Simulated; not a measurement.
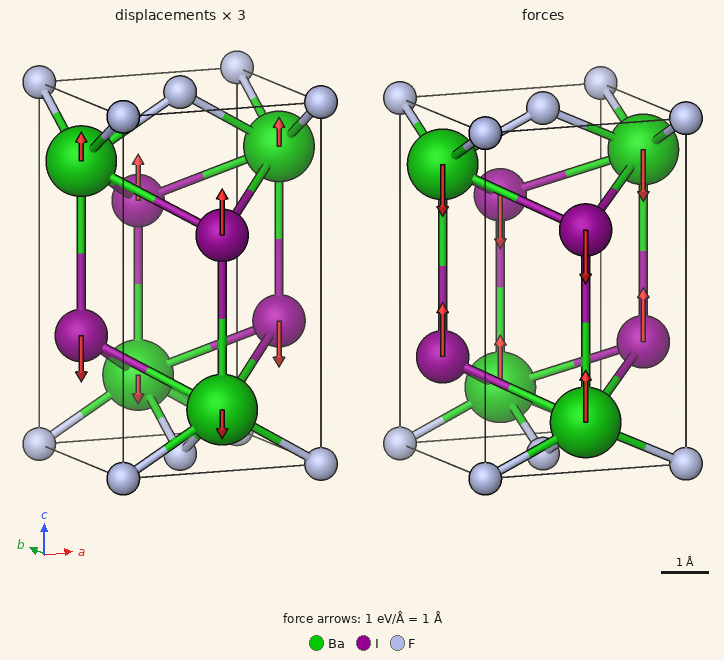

Left: crystalline BaIF (set up in P4/nmm) in its unrelaxed database cell, with red arrows for the displacements applied to it (without the part that the change of the cell carries along). Right: the displaced structure with the computed forces. Besides, the cell is strained by −4.5 % along c and +1.5 % across it (volume −1.6 %). Style: ball-and-stick. Shown: the cell of the calculation, slightly off an axis.

Computed with DFT PBE, scalar-relativistic, plane waves, PAW. Settings: plane-wave cutoff 420 eV; k-point mesh 6 × 6 × 4; occupations gaussian; smearing width 0.02 eV; no spin polarisation.

Q: How do the forces relate to the distortion?

A: Atoms are displaced by up to 0.35 Å (root mean square over those that move 0.29 Å) relative to the cell. No relaxation follows. The energy rises by 117 meV per atom. The pressure goes from 1.2 to 5.8 GPa. The principal stresses (compression positive) are 7.0 GPa along c and 5.2 GPa across it. The largest forces, 1.2 eV/Å, act on 2 I atoms of the calculation's cell. The forces point straight back along the displacements (cosine −0.98). Near-neighbour distances before and after: Ba–I 4.126 → 3.369 Å, Ba–I 3.836 → 4.234 Å, Ba–F 2.694 → 2.594 Å, Ba–I 3.581 → 3.556 Å. The space group stays P4/nmm (No. 129).

Two timed runs behind this (PBE single point; inputs of 6 atoms) took 16 s of wall time each, on one thread (processor not recorded). The program was a development build.
